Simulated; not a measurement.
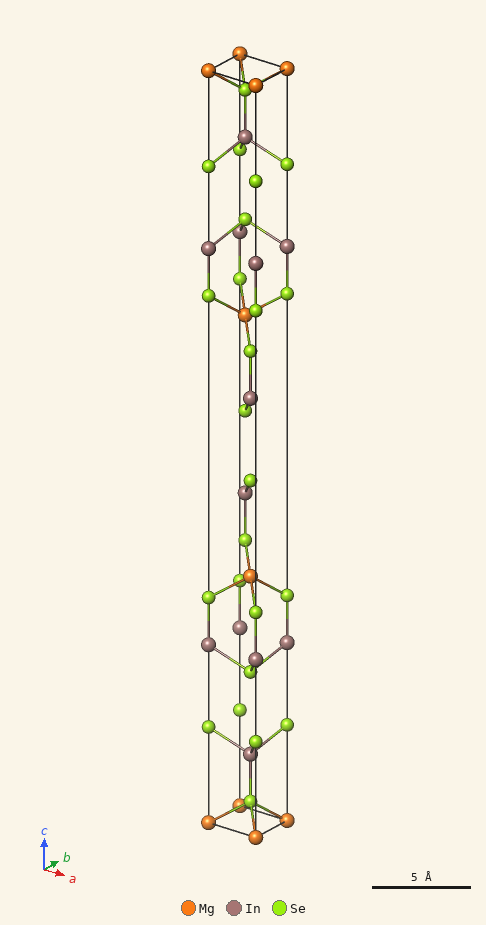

Structure drawing (ball-and-stick), viewed slightly off an axis. The conventional unit cell is outlined; an atom on or near a face, edge or corner is repeated at each equivalent position.

MgIn$_{2}$Se$_{4}$, space group R-3m (No. 166), a = 4.068 Å, b = 4.068 Å, c = 39.781 Å, α = 90.00°, β = 90.00°, γ = 120.00°. The structure was taken from a structure listed in the Materials Project. Earlier steps of the study, as a rule a relaxation of our own, may have changed the cell and positions, so they can lie some per cent off the listed ones. The program was used for an electronic-structure calculation on it.

This one geometry was computed with an electronic-structure code (DFT, plane waves, PAW) at five levels of theory: r2SCAN, PBE0, PBE, PBE with spin-orbit coupling and HSE06.

Which level gives the highest pressure at this volume, and what does that say about its equilibrium volume?

Highest: PBE (2.4 GPa) and PBE with spin-orbit coupling (2.4 GPa), which points to the largest equilibrium volume. Lowest, with the smallest volume: r2SCAN (0.7 GPa), PBE0 (0.7 GPa) and HSE06 (0.8 GPa). Levels within 0.5 GPa of each other can't be told apart.

How does the band gap change with the level of theory?

PBE with spin-orbit coupling: a gap of 0.30 eV, direct; PBE: a gap of 0.42 eV, indirect, though the smallest direct gap is only 9 meV larger; r2SCAN: a gap of 0.88 eV, indirect, though the smallest direct gap is only 5 meV larger; HSE06: a gap of 1.30 eV, indirect, though the smallest direct gap is only 10 meV larger; PBE0: a gap of 1.95 eV, indirect.

Collect the results in a table.

| level | cutoff (eV) | k-mesh of the run's cell | gap (eV) | pressure (GPa) |
| --- | --- | --- | --- | --- |
| r2SCAN | 500 | 8×8×8 | 0.88 | 0.7 |
| PBE0 | 420 | 4×4×4 | 1.95 | 0.7 |
| PBE | 420 | 8×8×8 | 0.42 | 2.4 |
| PBE with spin-orbit coupling | 420 | 8×8×8 | 0.30 | 2.4 |
| HSE06 | 420 | 4×4×4 | 1.30 | 0.8 |

Gaps are taken on the k-mesh, the band path or extra points of each run.

Cost: 5 timed runs behind this (inputs of 7 atoms) took 11 s to 3.5 min of wall time each (median 1.8 min), on 4 threads of Arm Neoverse V2. For example: PBE band structure, 11 s; r2SCAN single point, 22 s; HSE06 single point, 3.5 min; PBE0 single point, 3.5 min. Launch command: `dft run input.yaml --threads 4 --pin off --max-ram 5529MiB --backend cpu --events-out ev --progress --plain --runs-dir out`. Each time covers all that its run computed. The hosts were shared with other jobs. The program was a development build.
